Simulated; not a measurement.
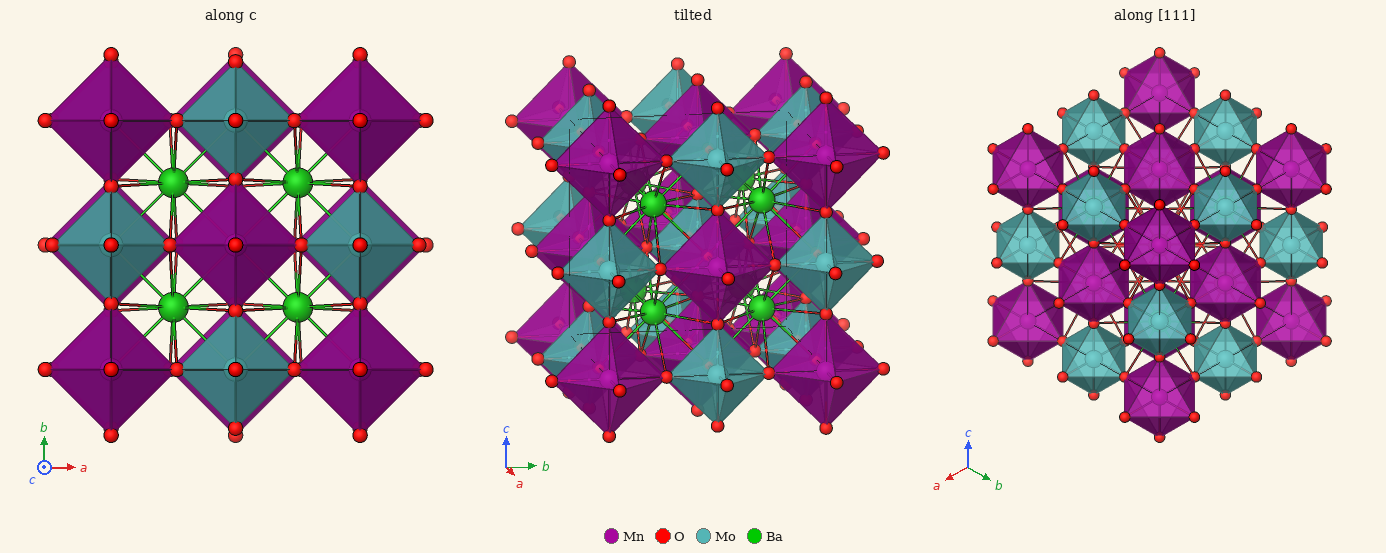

The crystal in a polyhedral representation, seen along the c axis, slightly off an axis and along [111]. Thin lines show the conventional unit cell, with boundary atoms drawn in all their periodic places. Some atoms of the next cells are drawn as well.

Pairs joined by sticks: Ba–O up to 3.64 Å, Mn–O up to 2.67 Å, Mo–O up to 2.43 Å (cut-off distances).

The composition is Ba₂MnMoO₆.

### To which structure type does it belong?

Double perovskite (elpasolite, K₂NaAlF₆ type).

### Describe the environment of the Ba atoms.

Each Ba has twelve O in a cuboctahedral arrangement.

### What lies around Mn?

Each Mn has six O in an octahedral arrangement.

### Is the bonded network molecular, chain-like, layered or three-dimensional?

The bonds build a three-dimensional framework.

### Describe the polyhedral units and how they are joined.

The polyhedra are MnO6 octahedra and MoO6 octahedra; they share corners.

It goes back to a structure as deposited in the Crystallography Open Database. It was run through an electronic-structure code as a DFT input.

At this level of theory the cell isn't at rest (compressed, at 5 GPa), so its distances can differ from those at equilibrium, the more so the softer the solid.

The run behind this (10 atoms in its input) took 8.3 s on 4 threads of Arm Neoverse V1, with a peak memory of 0.92 GiB. Launch command: `dft run input.yaml --threads 4 --pin off --max-ram 9216MiB --backend cpu --events-out ev --progress --plain --runs-dir out`. The host was shared, so the time is rough. The program was a development build.
